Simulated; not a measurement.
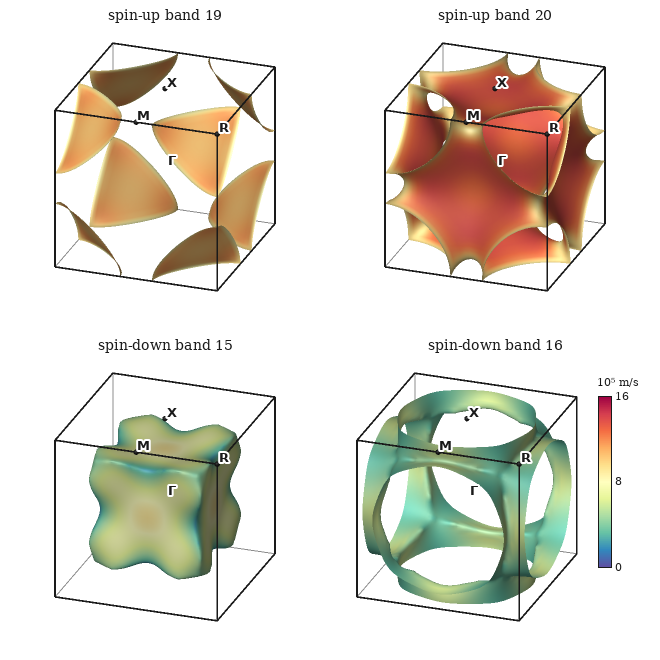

Fermi surface of MnAu (space group Pm-3m, No. 221), coloured by the Fermi speed.

The calculation used DFT PBE, scalar-relativistic, plane waves, PAW; levels and slopes on a dense k mesh at the converged density. Collinear spin polarisation. k mesh for the levels: 34×34×34. The geometry was not relaxed. The cell comes from a database of computed structures, not from a measurement.

How fast are the electrons on each sheet?

Answer. Spin-up band 19: 7.8 to 12 × 10⁵ m/s over most of the sheet, 10 × 10⁵ m/s on average over states. Spin-up band 20: 9.3 to 14 × 10⁵ m/s over most of the sheet, 12 × 10⁵ m/s on average over states. Spin-down band 15: 3.2 to 8.8 × 10⁵ m/s over most of the sheet, 5.7 × 10⁵ m/s on average over states. Spin-down band 16: 3.2 to 6.0 × 10⁵ m/s over most of the sheet, 4.2 × 10⁵ m/s on average over states.

The run ends with a net moment of 4.2 μB a cell, the order reached from its starting moments, not necessarily the lowest. Spin-orbit coupling is left out; with Au it can split, shift or remove sheets.

Cost: the run behind this (2 atoms in its input) took 2.1 min on one thread of Arm Neoverse N1, with a peak memory of 0.94 GiB. Launch command: `dft run input.yaml --threads 1 --pin off --max-ram 3072MiB --backend cpu --events-out ev --progress --plain --runs-dir out`. The host was shared, and the program was a development build.
